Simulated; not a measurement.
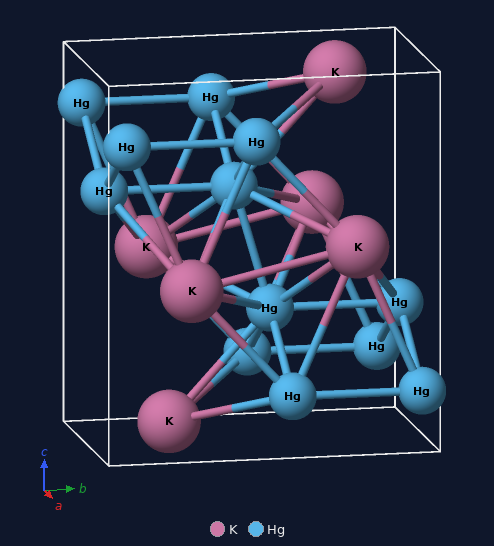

The image is a ball-and-stick drawing of a crystal, viewed slightly off an axis. Thin lines show the conventional unit cell, with boundary atoms drawn in all their periodic places. Cell: a = 5.20 Å, b = 7.97 Å, c = 9.13 Å, α = 90.00°, β = 90.00°, γ = 90.00°.

The model was built from a structure as deposited in the Crystallography Open Database. Earlier steps of the study, as a rule a relaxation of our own, may have changed the cell and positions, so they can lie some per cent off the listed ones. A calculation with the program used it as input.

Notes on the structure:

Answer. The solid is KHg2. It is body-centred orthorhombic, space group Imma (No. 74). There are 12 atoms in the cell: 4 K, 8 Hg. With all contacts inside bonding distance counted, the coordination numbers are K 14 and Hg 10.

Computed with an electronic-structure code, DFT r2SCAN, scalar-relativistic, plane waves, PAW. Settings: wavefunction cutoff 500 eV, k-points about 0.18 Å⁻¹ apart, Gaussian smearing of 0.1 eV, no spin polarisation.

What is the electronic character?

Answer. No gap: in this calculation bands cross the Fermi level.

What net charge does each kind of atom have (Bader)?

Answer. K +0.76 e; Hg -0.38 e.

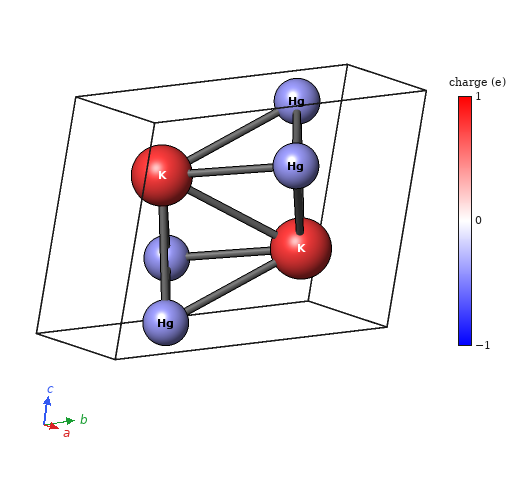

The atoms coloured by those charges. The run's cell of 6 atoms is drawn in a reduced setting, so axes and origin can differ from the first picture.

Has the structure come to rest?

Answer. Yes. All forces vanish to within 0.01 eV/Å. The pressure is 0.0 GPa, close to zero.

The r2SCAN single point behind this (6 atoms in its input) took 8 min of wall time on one thread of Arm Neoverse V1, with a peak memory of 2 GiB. Command: `dft run input.yaml --threads 1 --pin off --max-ram 2560MiB --backend cpu --events-out ev --progress --plain --runs-dir out`. The host was shared with other jobs. The program was a development build.
